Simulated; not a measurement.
## Electronic structure of Sc4HPd4 in real space

The calculation's input:

```
crystal:
  lattice:
    - [6.6018118079, 0.0, 0.0]
    - [0.0, 6.6181849558, 0.0]
    - [0.0, 0.0, 3.4277480374]
  atoms:
    - { symbol: Sc, position: [0.2513179312, 0.2548202496, 0.5] }
    - { symbol: Sc, position: [0.2527660165, 0.75039066, 0.5] }
    - { symbol: Sc, position: [0.7486820688, 0.2548202496, 0.5] }
    - { symbol: Sc, position: [0.7472339835, 0.75039066, 0.5] }
    - { symbol: Pd, position: [0.5, 0.5013904561, 0.0] }
    - { symbol: Pd, position: [0.5, 0.0038992271, 0.0] }
    - { symbol: Pd, position: [0.0, 0.5052149674, 0.0] }
    - { symbol: Pd, position: [0.0, -0.0011778095, 0.0] }
    - { symbol: H, position: [0.0, 0.0080291176, 0.5] }
basis:
  ecutwfc: 420
kpoints:
  mp_grid: { grid: [6, 6, 10] }
hamiltonian:
  xc: pbe
scf:
  occupations: { method: gaussian, width: 0.1 }
output:
  forces: true
  stress: true
  eigenvalues: true
  write_density: true
  write_potential: true
  elf: true
  volumetric_format: npy
relax:
  adjacent_minimum: "off"
  f_tol: 0.025
  max_steps: 70
  cell: { stress_tol: 0.12 }
```

Launched as:

```sh
dft run input.yaml --threads 2 --pin off --max-ram 5120MiB --backend cpu --events-out ev --progress --plain --runs-dir out
```

Below, planes, directions and counts refer to the standardised cell (a = 6.55 Å, b = 6.55 Å, c = 3.48 Å, α = 90.00°, β = 90.00°, γ = 90.00°).

The fields are those of the relaxed geometry.

Space group Pmm2; computed without spin polarisation.

All numbers below come from DFT PBE, scalar-relativistic, plane waves, PAW.

In a PAW calculation such maps are meaningful between the atoms, not at the nuclei.

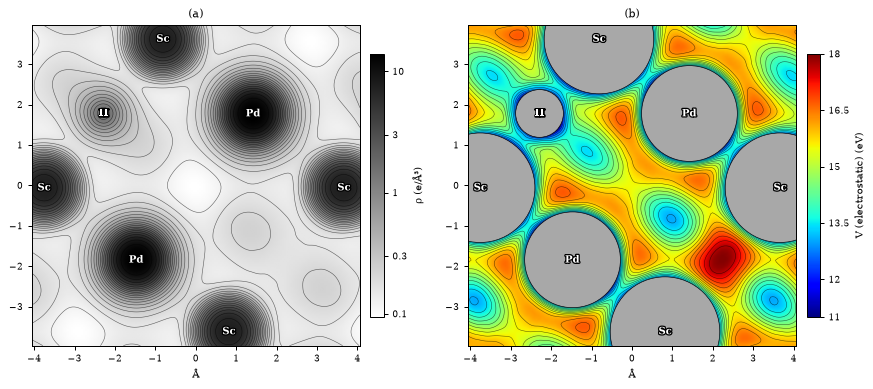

Figure 1. (a) valence charge density (pseudo); (b) electrostatic potential energy of an electron on the (111) plane of the standardised cell. Grey discs cover the atomic cores in the potential map.

Question: What does the map show?

Answer:
- The section cuts through Sc, Pd and H sites.
- Sc–H (2.35 Å): the density is about 0.19 e/Å³ at the midpoint.
- Sc–Pd (2.90 Å): ρ at the midpoint is about 0.21 e/Å³.
- Between the atoms the lowest density in this plane is 0.09 e/Å³.
- Outside the cores the potential energy rises away from the atoms and is highest about 1.7 Å from the nearest atoms; its zero is arbitrary.

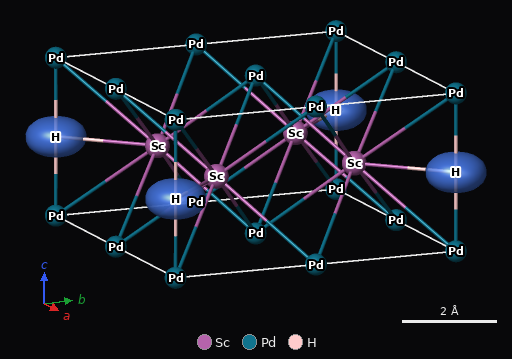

Figure 2. Isosurface of the ELF at 0.7 (blue), seen slightly off an axis. Core shells and regions of very low density are left out. Sticks mark near contacts.

Question: What do the ELF domains correspond to?

Answer: The surface consists of one region around a hydrogen nucleus, counted in one cell of 9 atoms. Regions shared between cells count once. Profiles from the grid: Pd–H (1.74 Å): the ELF climbs to about 1 towards the hydrogen. Sc–H (2.35 Å): the ELF climbs to about 1 towards the hydrogen.

Question: Metal or insulator at this level of theory?

Answer: It has no gap at the Fermi level in this calculation.

Run time: the PBE cell relaxation behind this (9 atoms in its input) took 4.6 min of wall time on 2 threads of Arm Neoverse V2, with a peak memory of 0.95 GiB. The host was shared with other jobs. The program was a development build.
